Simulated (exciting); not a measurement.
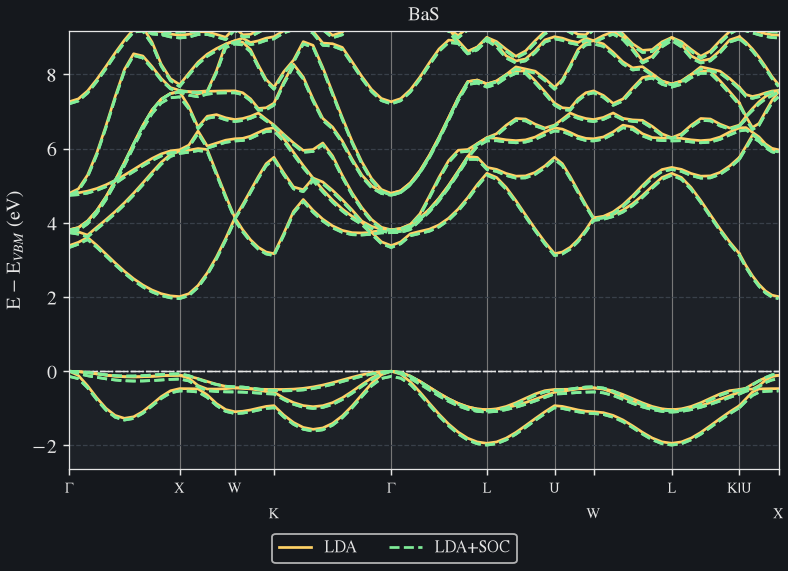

Band structures of rocksalt BaS, space group Fm-3m (No. 225), 2 atoms in the primitive cell (cubic a = 6.388 Å), by two methods on the same cell. Each is counted from its own valence-band top.

Question: How do the methods compare?

Answer: LDA gives a gap of 2.01 eV along the path and LDA+SOC gives a gap of 1.96 eV along the path.

Settings. LDA: all-electron LAPW+lo, shipped species files, valence relativity iora*, no spin polarisation, no spin-orbit coupling, 7×7×7 k mesh, Fermi-Dirac smearing of 0.05 eV (exciting sodium). LDA+SOC: all-electron LAPW+lo, shipped species files, valence relativity iora*, spin-orbit coupling, no magnetisation, 5×5×5 k mesh, Fermi-Dirac smearing of 0.05 eV (exciting).

LDA, GGA and most meta-GGA functionals understate gaps.

Wall time of the runs with 2 atoms in the input: LDA band structure with spin-orbit coupling, 2.3 min; LDA band structure, 2.4 min. They ran on one thread of Arm Neoverse V2. Each time covers all that its run computed. The hosts were shared, so the times are rough.
